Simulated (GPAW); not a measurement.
# SmS (Fm-3m) in GPAW: equation of state

How stiff is SmS in PBE, and what volume does it want? The cell is scaled to several volumes.

All numbers are computed with GPAW 26.7.0; they aren't measurements. Logs are shortened: lines on timing, memory, paths and dates and some standing lists are left out, and cuts for length are marked. The log counts tension as positive stress, the text compression.

## Step 1: The crystal as given

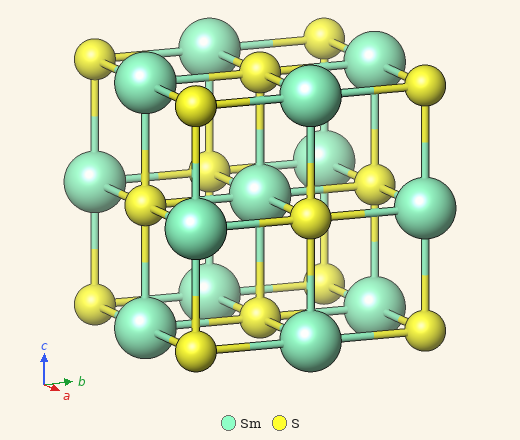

The structure, seen slightly off an axis (samarium green, sulfur yellow).

## Step 2: Equation of state, PBE, collinear spin, ferromagnetic start

run.py

```python
from ase.eos import EquationOfState
from ase.io import Trajectory, read
from ase.units import GPa
from gpaw import GPAW, PW

atoms = read('SmS.xyz')
atoms.set_initial_magnetic_moments([5.0, 0.0])

traj = Trajectory('eos.traj', 'w')
volumes, energies = [], []
for x in [0.94, 0.96, 0.98, 1.0, 1.02, 1.04, 1.06]:
    a = atoms.copy()
    a.set_cell(atoms.cell * x**(1 / 3), scale_atoms=True)
    calc = GPAW(mode=PW(800),
                xc='PBE',
                kpts={'size': (8, 8, 8), 'gamma': True},
                occupations={'name': 'fermi-dirac', 'width': 0.05},
                nbands=24,
                convergence={'density': 1e-05, 'energy': 1e-05},
                maxiter=150,
                txt=f'eos-{x:.2f}.txt')
    a.calc = calc
    energies.append(a.get_potential_energy(force_consistent=True))
    volumes.append(a.get_volume())
    p = -a.get_stress()[:3].mean() / GPa
    calc.write(f'eos-{x:.2f}.gpw')
    traj.write(a)
    print(f'{x:.2f} {volumes[-1]:10.4f} A^3 {energies[-1]:14.6f} eV {p:9.3f} GPa', flush=True)

v0, e0, B = EquationOfState(volumes, energies, eos='birchmurnaghan').fit()
print(f'V0 = {v0:.4f} A^3, E0 = {e0:.6f} eV, B0 = {B / GPa:.2f} GPa')
```

SmS.xyz

```xyz
2
Lattice="0.0000000000 2.9400000000 2.9400000000 2.9400000000 0.0000000000 2.9400000000 2.9400000000 2.9400000000 0.0000000000" Properties=species:S:1:pos:R:3 pbc="T T T"
Sm     2.9400000000      2.9400000000      2.9400000000
S      0.0000000000      0.0000000000      0.0000000000
```

Potentials or basis: GPAW PAW data sets (gpaw-data 1.2.1), pw.

Started as:

```bash
$ OMP_NUM_THREADS=1 python run.py
```

Output:

```text
__  _  _
 | _ |_)|_||  |
 |__||  | ||/\| - 26.7.0

Input parameters:
  mode=PW(ecut=800.0),
  convergence={'density': 1e-05, 'energy': 1e-05},
  kpts=MonkhorstPack(size=(8, 8, 8), gamma=True),
  maxiter=150,
  nbands=24,
  occupations=Occupations(name='fermi-dirac', width=0.05),
  xc=XC(name='PBE')

Diagonalizing LCAO Hamiltonian
Converting LCAO to pw mode

                Sm

       S

Atoms  # Å, Bohr magnetons
|   | symbol |        x |        y |        z |    initial magnetic moments |
|---|--------|----------|----------|----------|-----------------------------|
| 0 |     Sm | 2.879983 | 2.879983 | 2.879983 | ( 0.0000,  0.0000,  5.0000) |
| 1 |      S | 0.000000 | 0.000000 | 0.000000 | ( 0.0000,  0.0000,  0.0000) |

Unit cell  # Å
| periodic |        x |        y |        z |  lengths |    angles |
|----------|----------|----------|----------|----------|-----------|
|      yes | 0.000000 | 2.879983 | 2.879983 | 4.072911 | 60.000000 |
|      yes | 2.879983 | 0.000000 | 2.879983 | 4.072911 | 60.000000 |
|      yes | 2.879983 | 2.879983 | 0.000000 | 4.072911 | 60.000000 |

Number of symmetries: 48
Symmetry operations  # r_c * U_cc + t_c -> r_c
|    | kind |            matrix            |
|----|------|------------------------------|
|  0 |  σ   |  1, 0, 0,  1, 0,-1,  1,-1, 0 |
|  1 |  C2  |  1, 0, 0,  1,-1, 0,  1, 0,-1 |
|  2 |  E   |  1, 0, 0,  0, 1, 0,  0, 0, 1 |
|  3 |  σ   |  1, 0, 0,  0, 0, 1,  0, 1, 0 |
|  4 |  C4  |  1, 0,-1,  1, 0, 0,  1,-1, 0 |
|  5 |  S6  |  1, 0,-1,  1,-1, 0,  1, 0, 0 |
|  6 |  σ   |  1, 0,-1,  0, 1,-1,  0, 0,-1 |
|  7 |  C3  |  1, 0,-1,  0, 0,-1,  0, 1,-1 |
|  8 |  S6  |  1,-1, 0,  1, 0, 0,  1, 0,-1 |
|  9 |  C4  |  1,-1, 0,  1, 0,-1,  1, 0, 0 |
| 10 |  C3  |  1,-1, 0,  0,-1, 1,  0,-1, 0 |
| 11 |  σ   |  1,-1, 0,  0,-1, 0,  0,-1, 1 |
| 12 |  σ   |  0, 1, 0,  1, 0, 0,  0, 0, 1 |
| 13 |  C4  |  0, 1, 0,  0, 1,-1, -1, 1, 0 |
| 14 |  C3  |  0, 1, 0,  0, 0, 1,  1, 0, 0 |
| 15 |  S6  |  0, 1, 0, -1, 1, 0,  0, 1,-1 |
| 16 |  C2  |  0, 1,-1,  1, 0,-1,  0, 0,-1 |
| 17 |  σ   |  0, 1,-1,  0, 1, 0, -1, 1, 0 |
| 18 |  S4  |  0, 1,-1,  0, 0,-1,  1, 0,-1 |
| 19 |  C4  |  0, 1,-1, -1, 1, 0,  0, 1, 0 |
| 20 |  C3  |  0, 0, 1,  1, 0, 0,  0, 1, 0 |
| 21 |  σ   |  0, 0, 1,  0, 1, 0,  1, 0, 0 |
| 22 |  S6  |  0, 0, 1,  0,-1, 1, -1, 0, 1 |
| 23 |  C4  |  0, 0, 1, -1, 0, 1,  0,-1, 1 |
| 24 |  S4  |  0, 0,-1,  1, 0,-1,  0, 1,-1 |
| 25 |  C3  |  0, 0,-1,  0, 1,-1,  1, 0,-1 |
| 26 |  C2  |  0, 0,-1,  0,-1, 0, -1, 0, 0 |
| 27 |  S6  |  0, 0,-1, -1, 0, 0,  0,-1, 0 |
| 28 |  S4  |  0,-1, 1,  1,-1, 0,  0,-1, 0 |
| 29 |  C4  |  0,-1, 1,  0, 0, 1, -1, 0, 1 |
| 30 |  C2  |  0,-1, 1,  0,-1, 0,  1,-1, 0 |
| 31 |  σ   |  0,-1, 1, -1, 0, 1,  0, 0, 1 |
| 32 |  C3  |  0,-1, 0,  1,-1, 0,  0,-1, 1 |
| 33 |  S6  |  0,-1, 0,  0, 0,-1, -1, 0, 0 |
| 34 |  S4  |  0,-1, 0,  0,-1, 1,  1,-1, 0 |
| 35 |  C2  |  0,-1, 0, -1, 0, 0,  0, 0,-1 |
| 36 |  C2  | -1, 1, 0,  0, 1, 0,  0, 1,-1 |
| 37 |  S6  | -1, 1, 0,  0, 1,-1,  0, 1, 0 |
| 38 |  S4  | -1, 1, 0, -1, 0, 1, -1, 0, 0 |
| 39 |  C3  | -1, 1, 0, -1, 0, 0, -1, 0, 1 |
| 40 |  S6  | -1, 0, 1,  0, 0, 1,  0,-1, 1 |
| 41 |  C2  | -1, 0, 1,  0,-1, 1,  0, 0, 1 |
| 42 |  C3  | -1, 0, 1, -1, 1, 0, -1, 0, 0 |
| 43 |  S4  | -1, 0, 1, -1, 0, 0, -1, 1, 0 |
| 44 |  C2  | -1, 0, 0,  0, 0,-1,  0,-1, 0 |
| 45 |  i   | -1, 0, 0,  0,-1, 0,  0, 0,-1 |
| 46 |  σ   | -1, 0, 0, -1, 1, 0, -1, 0, 1 |
| 47 |  C2  | -1, 0, 0, -1, 0, 1, -1, 1, 0 |

BZ-sampling:
  Number of BZ points: 512
  Number of IBZ points: 29

  Monkhorst-Pack size: [8, 8, 8]
  Monkhorst-Pack shift: [0.0625, 0.0625, 0.0625]

K-points  # in reciprocal-cell coordinates
|     |                                coordinates |     weight |
|-----|--------------------------------------------|------------|
|   0 | (  0.00000000,   0.00000000,   0.00000000) | 0.00195312 |
|   1 | (  0.12500000,   0.12500000,   0.00000000) | 0.01171875 |
|   2 | (  0.12500000,   0.12500000,   0.12500000) | 0.01562500 |
|   3 | (  0.25000000,   0.12500000,   0.12500000) | 0.02343750 |
|   4 | (  0.25000000,   0.25000000,   0.00000000) | 0.01171875 |
|   5 | (  0.25000000,   0.25000000,   0.12500000) | 0.04687500 |
|   6 | (  0.25000000,   0.25000000,   0.25000000) | 0.01562500 |
|   7 | (  0.37500000,   0.25000000,  -0.37500000) | 0.04687500 |
|   8 | (  0.37500000,   0.25000000,   0.12500000) | 0.04687500 |
|   9 | (  0.37500000,   0.25000000,   0.25000000) | 0.04687500 |
| ... |                                            |            |
|  28 | (  0.50000000,   0.50000000,   0.50000000) | 0.00781250 |

Plane wave coefficients: 2477
Cutoff: 800.0 eV

Spin-components: 2 (collinear spins)
Bands:           24
Projectors:      13
Spin-degeneracy: 1
Datatype:        complex128

Parallelization:
  kpt:    1
  domain: 1
  band:   1

Density:
  Valence electrons: 22.0
  Components: 2
  Grid points: [27 27 27]
  Charge: 0.0  # |e|

Potential:
  Grid points: [27 27 27]

species:
  Sm:
    name:    Samarium
    Z:       62.0
    valence: 16
    core:    46
    charge:  0.0  # [|e|]
    compensation charges:
      type: gauss
      rc: 0.35  # [Å]
      lmax: 2
    cutoffs:
      filter: 1.17  # [Å]
      core: 1.94  # [Å]
    projectors
    | kind |    occ | energy [eV] | rcut [Å] |
    |------|--------|-------------|----------|
    |   5s |  2.000 |     -43.270 |    1.164 |
    |   6s |  2.000 |      -3.583 |    1.164 |
    |   5p |  6.000 |     -23.232 |    1.164 |
    |   6p |  0.000 |      -1.208 |    1.164 |
    |   5d |  0.000 |      -1.682 |    1.164 |
    |   4f |  6.000 |      -2.465 |    1.164 |
    |    d |        |      25.529 |    1.164 |
    |    f |        |      24.746 |    1.164 |

    Using partial waves for Sm as LCAO basis

  S:
    name:    Sulfur
    Z:       16.0
    valence: 6
    core:    10
    charge:  0.0  # [|e|]
    compensation charges:
      type: gauss
      rc: 0.24  # [Å]
      lmax: 2
    cutoffs:
      filter: 1.77  # [Å]
      core: 1.66  # [Å]
    projectors
    | kind |    occ | energy [eV] | rcut [Å] |
    |------|--------|-------------|----------|
    |   3s |  2.000 |     -17.254 |    0.974 |
    |   3p |  4.000 |      -7.008 |    0.979 |
    |    s |        |       9.957 |    0.974 |
    |    p |        |      20.203 |    0.979 |
    |    d |        |       0.000 |    0.900 |

    Using partial waves for S as LCAO basis

Reference energy: -294595.389615  # eV

eigensolver:
  PPCG
  Converge bands: occupied
  niter=2

density mixing:
  MSR1-Mixer
  Pratt-step length: 0.05
  Maximum mixing coefficient: 0.75
  Old densities: 10
  SVD Regularization: 0.005
  Good broyden scale: 1.0
  Trust region scale: 1.0
  Backstep threshold: 4.0
  History deletion threshold: 6.0
  Fourier metric: weight=20.0, sigma=0.015

occupation numbers:
  Fermi-Dirac:
    width: 0.0500  # eV

poisson solver:
  ecut: 6400.0  # eV

xc functional:
  name: PBE with 2 nearest neighbor stencil

convergence criteria:
- Maximum integral of absolute [dens]ity change: 1e-05 electrons / valence electron
- Maximum [total energy] change in last 3 cyles: 1e-05 eV / valence electron
- Maximum integral of absolute [eigenst]ate change: 4e-08 eV^2 / valence electron
maximum number of iterations: 150

SCF iterations
|iter     | |      energy | eigst |  dens |  magmom |
|---------|-|-------------|-------|-------|---------|
|iter:   1| |  -19.429993 | +0.02 |       |  +5.0078|
|iter:   2| |  -16.519180 | -1.06 | -0.56 |  +4.9444|
|iter:   3| |  -16.350164 | -2.10 | -1.08 |  +4.9850|
|iter:   4| |  -16.495099 | -1.61 | -1.12 |  +5.1992|
|iter:   5| |  -16.611964 | -2.67 | -1.06 |  +5.4205|
|iter:   6| |  -16.440330 | -2.14 | -1.13 |  +5.6329|
|iter:   7| |  -16.420501 | -2.13 | -1.47 |  +5.8402|
|iter:   8| |  -16.414059 | -3.73 | -1.74 |  +5.8841|
|iter:   9| |  -16.410659 | -3.62 | -1.99 |  +5.9068|
|iter:  10| |  -16.410773 | -5.17 | -2.81 |  +5.9071|
|iter:  11| |  -16.410881 | -5.74 | -3.16 |  +5.9092|
|iter:  12| |  -16.410874c| -7.14 | -3.78 |  +5.9102|
|iter:  13| |  -16.410877c| -7.60c| -4.38 |  +5.9107|
|iter:  14| |  -16.410877c| -7.69c| -4.86 |  +5.9109|
|iter:  15| |  -16.410877c| -8.61c| -5.64c|  +5.9109|

Converged in 15 steps
Energy contributions relative to reference atoms: (reference = -294595.389615)

Energy contributions:
  Kinetic:           0.916710
  Coulomb:          -1.987035
  Zero:              0.558562
  External:          0.000000
  Xc:              -15.849663
  Entropy:          -0.098902
  Spinorbit:         0.000000
  ----------------------------
  Free energy:     -16.460328
  Extrapolated:    -16.410877

dipole moment: (-18.445497, -18.445497, -18.445497)  # |e|*Ang

Total magnetic moment: (0.000000, 0.000000, 5.910918)

Local magnetic moments
|        x |        y |         z |
|----------|----------|-----------|
| 0.000000 | 0.000000 |  5.500562 |  # Sm   0
| 0.000000 | 0.000000 | -0.067633 |  # S    1

Fermi level: 9.259
Eigenvalues  # (at kpt = [0.000, 0.000, 0.000])
| band index |      eig [eV] | occ [0-1] |      eig [eV] | occ [0-1] |
|------------|---------------|-----------|---------------|-----------|
|          0 |       -30.641 |     1.000 |       -28.035 |     1.000 |
|        ... |               |           |               |           |
|          2 |       -10.148 |     1.000 |        -8.177 |     1.000 |
|          3 |       -10.148 |     1.000 |        -8.177 |     1.000 |
|          4 |        -4.465 |     1.000 |        -4.439 |     1.000 |
|          5 |         6.438 |     1.000 |         6.622 |     1.000 |
|          6 |         6.438 |     1.000 |         6.622 |     1.000 |
|          7 |         6.438 |     1.000 |         6.622 |     1.000 |
|          8 |         8.967 |     0.997 |        10.927 |     0.000 |
|          9 |         9.215 |     0.706 |        10.927 |     0.000 |
|         10 |         9.215 |     0.706 |        10.927 |     0.000 |
|         11 |         9.215 |     0.706 |        11.422 |     0.000 |
|         12 |         9.620 |     0.001 |        11.870 |     0.000 |
|         13 |         9.620 |     0.001 |        11.870 |     0.000 |
|         14 |         9.620 |     0.001 |        12.602 |     0.000 |
|         15 |        10.182 |     0.000 |        13.151 |     0.000 |
|         16 |        10.182 |     0.000 |        13.151 |     0.000 |
|         17 |        10.182 |     0.000 |        13.151 |     0.000 |
|        ... |               |           |               |           |
|         23 |        22.730 |     0.000 |        23.398 |     0.000 |

No gap
No difference between direct/indirect transitions

Stress tensor  # eV/Ang^3
|         x |         y |         z |
|-----------|-----------|-----------|
| -0.012360 | -0.000000 |  0.000000 |
| -0.000000 | -0.012360 |  0.000000 |
|  0.000000 |  0.000000 | -0.012360 |

# Writing to eos-0.94.gpw (mode='')
```

Run time: 13 min. Hardware: 1 thread of Arm Neoverse V1, shared host; peak memory 0.6 GiB.

Results:

| Quantity | Value |
| --- | --- |
| Equilibrium volume | 24.73 Å³/atom |
| Bulk modulus | 55 GPa |
| Pressure derivative of the bulk modulus | 4.2 |

Energy against volume, from the lowest point:
```
volume (Å³/atom)  energy (meV/atom)
          23.887               5.07
          24.396               0.63
          24.904               0.00
          25.412               2.84
          25.920               8.76
          26.429              17.47
          26.937              28.67
```

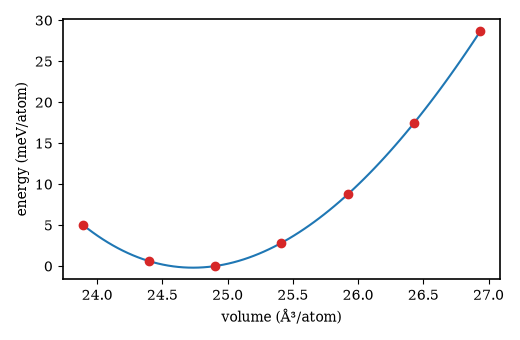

The points and the Birch-Murnaghan fit.

Caveat: one-centre terms of the f shell are cut off; the magnetic or orbital state may not be the lowest; spin-orbit coupling is left out, which moves the levels of the heavy elements; without U or exact exchange the open f shell lies at the Fermi level, which spoils levels, moments and volumes.
